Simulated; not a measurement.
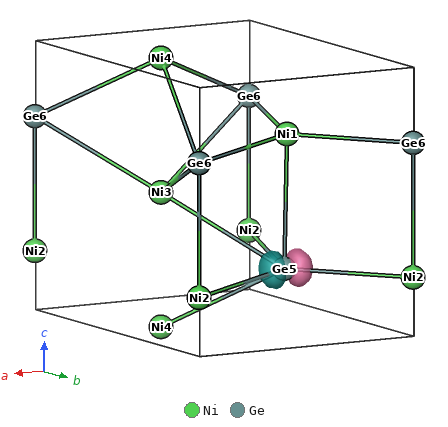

Ni$_{2}$Ge: one atom of the 6-atom cell (and its periodic copies) was moved a little. Density after less density before, teal at +2 and pink at −2 e/Å³, seen at an oblique angle; cell a = 3.98 Å, b = 3.98 Å, c = 5.02 Å, α = 90.00°, β = 90.00°, γ = 120.00°. The lobes lie largely inside the PAW sphere, where the density is a smoothed one.

Space group P6_3/mmc; the calculation finds a residual pressure of about 8 GPa at this fixed cell; computed without spin polarisation. The cell comes from a database of computed structures, not from a measurement.

The calculation used an electronic-structure code, DFT PBE, scalar-relativistic, plane waves, PAW.

Find the displaced atom and its direction.

Answer. Ge5 moved towards the teal lobe, to the left in the picture. In the run the shift was 0.05 Å along [1 0 0] in the axes of the cell drawn.

What restoring force does the calculation give for this move?

Answer. The force on it changes by 0.61 eV/Å along the move, against it: a stiffness of about 12 eV/Å² for this sublattice shift.

Run times: 100 s (moved atom) and 37 s (base cell), on 2 threads of Arm Neoverse V2, with other jobs on the host.
